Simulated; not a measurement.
System: Si14Ge2H (cell charge −1, with a compensating background) (cell with a defect).

Input file:

```
crystal:
  lattice:
    - [-5.5007067022, 5.5007067022, 0.0]
    - [0.0, 5.5007067022, -5.5007067022]
    - [-5.5007067022, 0.0, -5.5007067022]
  atoms:
    - { symbol: Si, position: [0.6264482465, 0.6264482465, 0.1206552604] }
    - { symbol: Si, position: [0.1264482465, 0.1264482465, 0.6206552604] }
    - { symbol: Si, position: [0.5, 0.0, 0.5] }
    - { symbol: Si, position: [1.0, 0.5, 0.0] }
    - { symbol: Si, position: [0.5, 0.0, 0.0] }
    - { symbol: Si, position: [0.0, 0.5, 0.5] }
    - { symbol: Si, position: [0.0, 0.0, 0.5] }
    - { symbol: Si, position: [0.5, 0.5, 0.0] }
    - { symbol: Si, position: [0.6264482465, 0.6264482465, 0.6264482465] }
    - { symbol: Si, position: [0.1264482465, 0.1264482465, 0.1264482465] }
    - { symbol: Si, position: [0.6264482465, 0.1206552604, 0.6264482465] }
    - { symbol: Si, position: [0.1264482465, 0.6206552604, 0.1264482465] }
    - { symbol: Si, position: [0.1206552604, 0.6264482465, 0.6264482465] }
    - { symbol: Si, position: [0.6206552604, 0.1264482465, 0.1264482465] }
    - { symbol: Ge, position: [0.5, 0.5, 0.5] }
    - { symbol: Ge, position: [0.0, 0.0, 0.0] }
    - { symbol: H, position: [0.2398126057, 0.7387282947, 0.751975705] }
total_charge: -1
basis:
  ecutwfc: 420
  xc_grid: 2
kpoints:
  mp_grid: { grid: [3, 3, 3], shift: [0.0, 0.0, 0.0] }
hamiltonian:
  xc: pbe
scf:
  occupations: { method: gaussian, width: 0.02 }
output:
  forces: true
  stress: false
  eigenvalues: true
  write_density: true
  write_potential: true
  elf: true
  volumetric_format: npy
relax:
  adjacent_minimum: "off"
  f_tol: 0.02
  max_steps: 60
```

Command:

```sh
dft run input.yaml --threads 4 --pin off --max-ram 10240MiB --backend cpu --events-out ev --progress --plain --runs-dir out
```

The fields are those of the run's last geometry, not of the input's.

Computed with DFT PBE, scalar-relativistic, plane waves, PAW.

Question: What can the converged valence pseudo-density and electron localisation function tell about the bonding?

Answer: Si–H (1.66 Å): ρ at the midpoint is about 0.55 e/Å³; the ELF climbs to about 1 towards the hydrogen, as it does in any bond to H.
Si–Ge (2.38 Å): ρ at the midpoint is about 0.55 e/Å³; the ELF peaks at about 0.90 between the atoms.
Si–Si (2.39 Å): ρ at the midpoint is about 0.55 e/Å³; the ELF peaks at about 0.95 between the atoms (localised, covalent bonding).
Si–Ge (2.42 Å): ρ is about 0.53 e/Å³ halfway; the ELF peaks at about 0.90 between the atoms: a covalent bond.

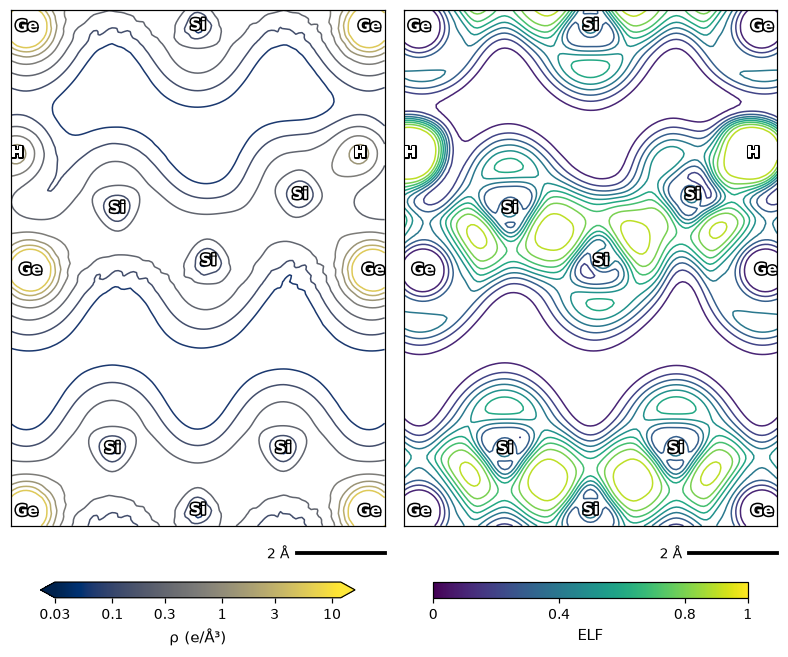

Computed valence pseudo-density and electron localisation function on the (011̄) plane of the calculation cell, in this order. 

In a PAW calculation such maps are meaningful between the atoms, not at the nuclei.

The PBE relaxation behind this (17 atoms in its input) needed 59 s of wall time on 4 threads of virtual AMD Turin (Zen 5), with a peak memory of 0.95 GiB. The host was shared with other jobs. The program was a development build.
